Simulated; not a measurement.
Single-point calculation, with input and output: TaN

- system: TaN (Fm-3m, 2 atoms in the cell)
- method: DFT r2SCAN, scalar-relativistic, plane waves, PAW, no spin polarisation

The structure derives from an entry of the Crystallography Open Database. Figures and captions count atoms from 1; the log counts them from 0 in places.

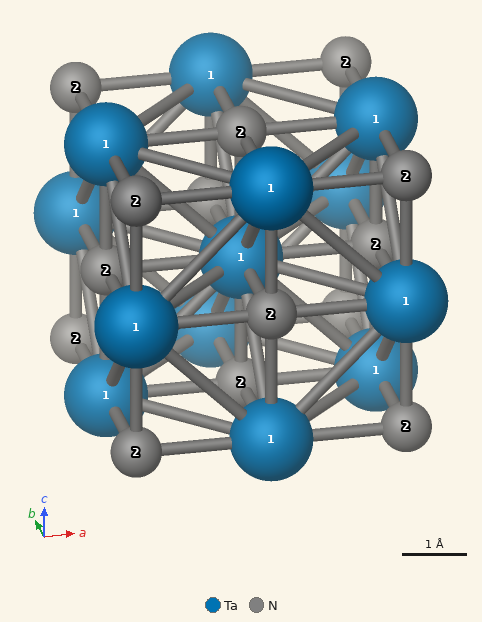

*The structure (ball-and-stick view of the cell 4 times as large as that of the calculation, set on its symmetry axes, seen at an oblique angle; atoms are numbered from 1 in the order of the input). An atom can appear more than once, as a periodic image.*

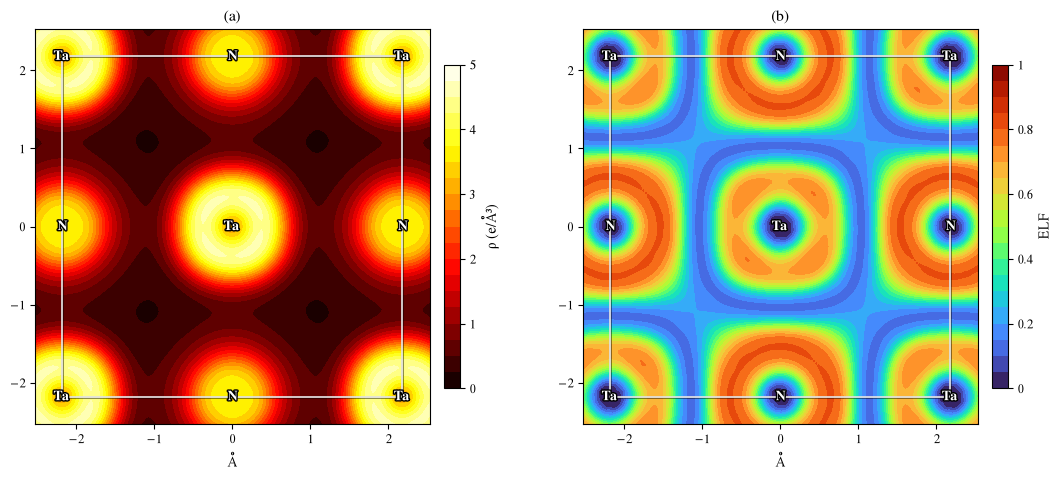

*(a) valence pseudo-density; (b) electron localisation function on the (100) plane of the conventional cell.*

Ta–N (2.18 Å): ρ is about 0.55 e/Å³ halfway; the ELF is about 0.15 at the midpoint; no shared pair; the contact is polar. Ta–Ta (3.08 Å): ρ is about 0.24 e/Å³ halfway; the ELF is about 0.20 at the midpoint (no shared electron pair). Away from the nuclei the density in this plane falls to 0.24 e/Å³ at its lowest. The strong features right at Ta lie inside the PAW spheres (semicore, d or f shells) and say nothing about bonding. The plotted fields are those of the smooth pseudo-waves, so they aren't physical inside the PAW spheres.

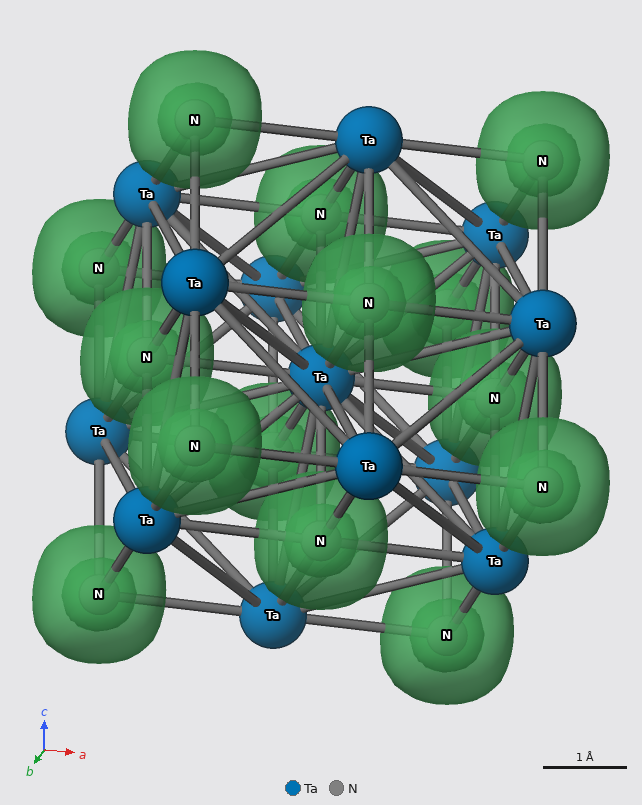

*Isosurface of the electron localisation function at 0.7 (green), seen at an oblique angle. Only the valence region is drawn (cores and ρ < 0.01 e/Å³ removed). Sticks mark near contacts. The outline is the cell set on symmetry axes.*

Along the contacts the grid gives the following. Ta–N (2.18 Å): the ELF is about 0.15 at the midpoint; a polar contact without a shared pair, in a metal. Ta–Ta (3.08 Å): the ELF is about 0.20 at the midpoint; no shared electron pair.

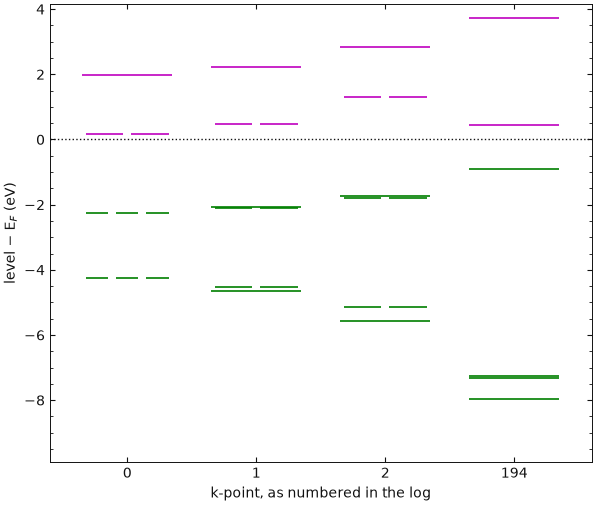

*Kohn–Sham levels near the Fermi level (dotted) at the few k-points that the log prints; levels within 0.02 eV of each other stand side by side.*

The system is metallic on the full mesh.

The input that produced these results follows, with the program's output.

## The input
```yaml
crystal:
  lattice:
    - [0.0, 2.179, 2.179]
    - [2.179, 0.0, 2.179]
    - [2.179, 2.179, 0.0]
  atoms:
    - { symbol: Ta, position: [0.5, 0.5, 0.5] }
    - { symbol: "N", position: [0.0, 0.0, 0.0] }
basis:
  ecutwfc: 500
kpoints:
  mp_grid: { grid: [18, 18, 18] }
hamiltonian:
  xc: r2scan
scf:
  occupations: { method: gaussian, width: 0.15 }
output:
  forces: true
  stress: true
  eigenvalues: true
  write_density: true
  write_potential: true
  elf: true
  volumetric_format: npy
```

Launched with:
```bash
dft run input.yaml --threads 1 --pin off --max-ram 2560MiB --backend cpu --events-out ev --progress --plain --runs-dir out
```

## What the program printed
```
Engine: dft, x86_64-unknown-linux-gnu
Pseudopotentials: kind: paw
Pseudopotential: Ta, paw, valence charge 13, recommended cutoff 500 eV (meta_gga), Ta.paw
Pseudopotential: N, paw, valence charge 5, recommended cutoff 500 eV (meta_gga), N.paw
Functional definition: r2SCAN
  parameter k0 = 0.174
  parameter k1 = 0.065
  parameter a1 = 4.9479
  exchange = r2scan_x(k0 = k0, k1 = k1, a1 = a1)
  correlation = r2scan_c
Crystal: 2 atoms, lattice volume = 20.692 Å³
Basis set: ecut = 500 eV, 531 PW (Γ), exchange–correlation on 96×96×96 points (64 copies of the dense FFT grid, shifted against one another)
Bands: 13, of which v1, the nominal top of the filled ones, is band 9 counted from 1 (8 counted from 0)
Symmetry: 48 space group operations
Space group: Fm-3m (ITA 225), of the structure as read, at distance tolerance 2.7e-5 Å
k-points: 195 of 5832
Non-local potential: Ta, projectors of the file, l = 0: 3, l = 1: 2, l = 2: 2, l = 3: 1
Non-local potential: N, projectors of the file, l = 0: 2, l = 1: 2, l = 2: 1
PAW form: soft (Blöchl's): semilocal exchange-correlation on the pseudo side does not see the compensation charge
PAW frozen core: Ta, regenerated for the run's functional (the file was generated under x = pbe(κ = 0.804, μ = 0.2195149727645171), c = pbe(β = 0.06672455060314922))
PAW frozen core: N, regenerated for the run's functional (the file was generated under x = pbe(κ = 0.804, μ = 0.2195149727645171), c = pbe(β = 0.06672455060314922))
PAW one-centre angular grid: Ta, 590 points (default); XC on 160 Gauss nodes
PAW one-centre angular grid: N, 302 points (default); XC on 160 Gauss nodes
Initial density: superposition of atomic densities (neutral atoms: chi_scale 0, normalization atom), corrected by the library's trained network
Initial wavefunctions: pseudopotential atomic-orbital guess
Functional: x = r2scan, c = r2scan; τ floored in thin density (d = 2e-4 eV/Å³)
SCF iter   1: F=—  HF=-10330.966855 eV  |F-HF|=—  |Δ(HF+E_count)|=         —  Δρ=7.31e-3  dr2=3.41e-3  dr2_τ=1.44e-1  ethr=1.77e-3  ⟨swp⟩=5.5  Hψ=31677  notcnv=0  defer=33
automatic band count: the SCF goes on with 17 bands, as 13 were too few: the levels above may hold too much charge
preconditioner: auto → none  [metal: Δε(μ)=0.033 eV  Ē_g=16.780 eV  σ=0.150 eV  W_gap=0.12  n_scr=8 (ndim 8)  ℏωp=25.8 eV  f_vac=0.000  D(μ)=0.81/eV (n_scr^D=8)  sad-step TF]
SCF iter   2: F=—  HF=-10331.043041 eV  |F-HF|=—  |Δ(HF+E_count)|=   7.62e-2  Δρ=6.25e-3  dr2=5.18e-3  dr2_τ=3.21e-4  ethr=1.89e-5  ⟨swp⟩=2.0  Hψ=7557  notcnv=0  defer=471
SCF iter   3: F=—  HF=-10331.043297 eV  |F-HF|=—  |Δ(HF+E_count)|=   2.56e-4  Δρ=3.74e-3  dr2=9.13e-4  dr2_τ=1.85e-4  ethr=1.89e-5  ⟨swp⟩=2.1  Hψ=3621  notcnv=0  defer=471
SCF iter   4: F=—  HF=-10331.043921 eV  |F-HF|=—  |Δ(HF+E_count)|=   6.23e-4  Δρ=1.69e-3  dr2=4.77e-4  dr2_τ=4.82e-5  ethr=5.07e-6  ⟨swp⟩=2.1  Hψ=4042  notcnv=0  defer=471
SCF iter   5: F=—  HF=-10331.043866 eV  |F-HF|=—  |Δ(HF+E_count)|=   5.51e-5  Δρ=1.01e-3  dr2=2.34e-4  dr2_τ=7.85e-6  ethr=2.65e-6  ⟨swp⟩=1.0  Hψ=2830  notcnv=0  defer=471
SCF iter   6: F=—  HF=-10331.043823 eV  |F-HF|=—  |Δ(HF+E_count)|=   4.23e-5  Δρ=3.55e-4  dr2=3.01e-5  dr2_τ=8.36e-7  ethr=1.30e-6  ⟨swp⟩=1.4  Hψ=3059  notcnv=0  defer=471
SCF iter   7: F=—  HF=-10331.043819 eV  |F-HF|=—  |Δ(HF+E_count)|=   4.20e-6  Δρ=8.03e-5  dr2=1.44e-6  dr2_τ=4.43e-8  ethr=1.67e-7  ⟨swp⟩=2.0  Hψ=3465  notcnv=0  defer=471
SCF iter   8: F=-10331.043819 eV  HF=-10331.043819 eV  |F-HF|=3.09e-8  |Δ(HF+E_count)|=   9.45e-8  Δρ=1.63e-5  dr2=5.78e-8  dr2_τ=2.60e-9  ethr=5.56e-10  ⟨swp⟩=11.5  Hψ=21735  notcnv=0
SCF 1 converged in 8 iterations: F = -10331.043819 eV  dr2 = 5.78e-8
  greatest PAW one-centre occupation: 0.998 electrons in one spin orbital (limit 2), on the Ta atom at site 0 (counted from 0), in its partial waves of l = 0
SCF converged after 8 iterations
Free energy (F): -10331.043819 eV
Harris-Foulkes:  -10331.043819 eV  (|F-HF|=3.09e-8)
Internal energy: -10331.034781 eV  (E = F + TS)
E sigma→0 (E₀):  -10331.039300 eV
Entropy (-TS):   -0.009038 eV (-4.519 meV/atom)
Fermi energy:    22.431792 eV
--- Per-component energies (eV) ---
  E_band       = -49.486178
  E_kinetic    = 505.207073
  E_local      = -565.848314  (includes V_loc(G=0)·N_el)
  E_nonlocal   = 60.131418
  E_hartree    = 192.869568
  E_xc         = -266.450627
  E_vxc        = -309.629748  (∫ρ·V_xc dr)
  E_paw        = -8552.637584  (= ΣΔE_a)
  E_vpaw       = -141.084908  (= ΣTr[D̂ρ^β])
  E_aug_tail   = 0.000078  (compensation charges beyond the density's cutoff)
  E_vtau       = 15.997264  (kinetic-family band-sum trace: ∫τ·v_τ [+ j·A + Jᵃ·Aᵃ] dr)
  E_ewald      = -1703.520548
  E_core_change = -0.785845  (= ΣΔE_core)
  E_smearing   = -0.009038  (= −TS)
  E_closure    = 0.000000  (closes the sum)
  Σ components = -10331.043819   (vs F -10331.043819, Δ=0.00e0)
--- Forces (eV/Å), atoms counted from 1 ---
  atom   1  Ta     0.00000000    -0.00000000    -0.00000000
  atom   2  N     -0.00000000    -0.00000000    -0.00000000
  max |Σ_I F_I| component: 2.30e-29 eV/Å
--- Stress (GPa, compression-positive) ---
        9.785909      -0.000000       0.000000
       -0.000000       9.785909       0.000000
        0.000000      -0.000000       9.785909
  P = ⅓ Tr σ = 9.7859 GPa (97.859 kbar)
--- Band table (eV; the first three rows and the last of 195) ---
  k-point 0: bands = ["-49.0266", "-14.6059", "-14.6059", "-14.6059", "2.2016", "18.1852", "18.1852", "18.1852", "20.1834", "20.1834", "20.1834", "22.5996", "22.5996", "24.4126", "32.1034", "47.5566", "47.5566"]
  k-point 1: bands = ["-49.0246", "-14.6380", "-14.6086", "-14.6086", "2.2808", "17.7686", "17.9064", "17.9064", "20.3160", "20.3160", "20.3734", "22.9220", "22.9220", "24.6486", "32.3474", "46.4028", "47.0167"]
  k-point 2: bands = ["-49.0186", "-14.7292", "-14.6164", "-14.6164", "2.5114", "16.8605", "17.2845", "17.2845", "20.6368", "20.6368", "20.6960", "23.7441", "23.7441", "25.2759", "33.0358", "44.4415", "45.6769"]
  k-point 194: bands = ["-48.9351", "-15.2208", "-15.1343", "-14.9570", "4.1025", "14.4755", "15.1017", "15.1673", "21.5270", "22.8684", "26.1502", "26.7974", "27.5158", "33.2666", "34.6016", "35.7940", "38.9212"]
```

## Summary

- outcome: converged
- space group (tolerance 0.01 Å): Fm-3m (225)
- electrons treated: 18
- free energy: −10331.0438 eV
- Fermi energy: 22.432 eV
- gap on the k-point mesh: none (metallic)
- pressure: 9.79 GPa
- largest force (length of the vector): under 0.001 eV/Å
- hardware: 1 thread of Intel Xeon @ 2.70GHz, 189 GiB of memory available, shared host
- wall time: 13 s
- peak memory: 0.45 GiB

## Remarks

Spin–orbit coupling is left out, which matters for Ta. The cell is under a pressure of 9.8 GPa at this level, so it is not at its volume of zero pressure.
